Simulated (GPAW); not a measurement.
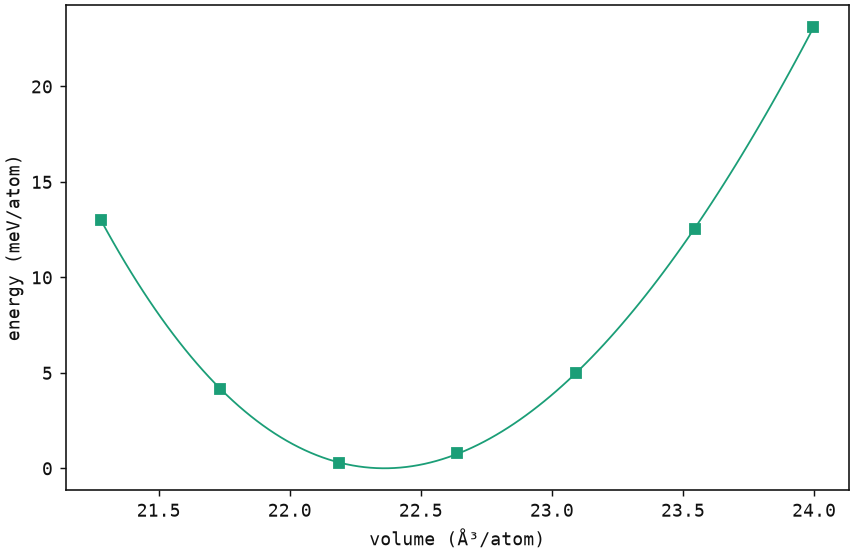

Plotted: energy against volume.

Computed with GPAW 26.7.0: PAW DFT in plane waves, on a grid or in atomic orbitals, no spin polarisation; energies at scaled volumes of the given cell, shape and fractions fixed, counted from the fit's minimum, third-order Birch-Murnaghan fit. Level: PBEsol with D3(BJ).

For which of these solids was it computed?
A. ScF₃, Pm-3m (No. 221)
B. InTe, Fm-3m (No. 225)
C. Ge, Fd-3m (No. 227)

C, Ge: energy from 0.30 meV/atom to 23.11 meV/atom, V0 22.36 Å³/atom, B0 71.7 GPa. The others give: ScF₃, energy from −0.05 meV/atom to 20.60 meV/atom, V0 16.17 Å³/atom, B0 98.7 GPa; InTe, energy from 0.45 meV/atom to 51.67 meV/atom, V0 27.73 Å³/atom, B0 55.9 GPa.

Run times: 3 timed runs behind this (PBEsol+D3(BJ) equation of state) took 55 s to 1.8 min of wall time each, on one thread of various AMD EPYC, Arm Neoverse and Intel Xeon processors. Shared hosts.
